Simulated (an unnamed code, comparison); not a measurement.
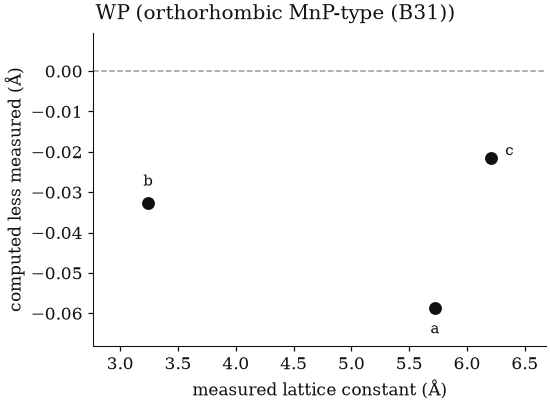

Figure. Comparison of calculated and measured values of the lattice constant for WP (orthorhombic MnP-type (B31)), space group Pnma (No. 62). The deviations are plotted against the measured values.

The measurement: powder XRD, Rietveld refinement; powder.

The mean deviation, computed less measured, is −0.038 Å and the mean absolute deviation 0.038 Å; every computed value is too low. The largest miss is that of a: 5.664 computed against 5.722 Å measured. The values, computed (measured): a 5.664 (5.722); b 3.211 (3.243); c 6.189 (6.211).

Calculation (unnamed code): density functional and related methods for the ideal system with static nuclei, beside a published experiment.

```
                setting   value
measurement temperature   300 K
                 method     LDA
            wave cutoff  420 eV
                 k mesh  6x12x6
```

Notes kept with the whole set of runs made for this paper; some concern runs or levels that aren't shown here:
- The PBEsol cell is sensitive to the k mesh: b moves from 3.238 to 3.221 Å between the 4×6×4 mesh of the earlier, looser relaxation and the final 6×12×6 mesh; a still denser mesh was not tried.
- The LDA cell is sensitive to the k mesh: b moves from 3.221 to 3.211 Å between the 4×6×4 mesh of the earlier, looser relaxation and the final 6×12×6 mesh; a still denser mesh was not tried.
- Cells, moduli and phonons were computed without spin-orbit coupling.
- The levels differ in their occupations: smearing of 0.1 eV for LDA; smearing of 0.15 eV for PBEsol.
- Plain PBE (with or without D3, U or spin-orbit coupling) is not among the levels shown.
- r2SCAN is not among the levels shown.

Wall-clock times with 8 atoms in the input, where recorded: LDA single point, 2.4 s on 4 threads of Intel Xeon Platinum 8488C (Sapphire Rapids); LDA cell relaxation (2 runs), 20 to 39 s each on 4 threads of Intel Xeon Platinum 8488C (Sapphire Rapids); PBEsol cell relaxation, 53 s on 4 threads of Arm Neoverse V2. Launch command: `dft run input.yaml --threads 4 --pin off --max-ram 10240MiB --backend cpu --events-out ev --progress --plain --runs-dir out`. Each time covers all that its run computed. The hosts were shared, and the unnamed code was a development build.
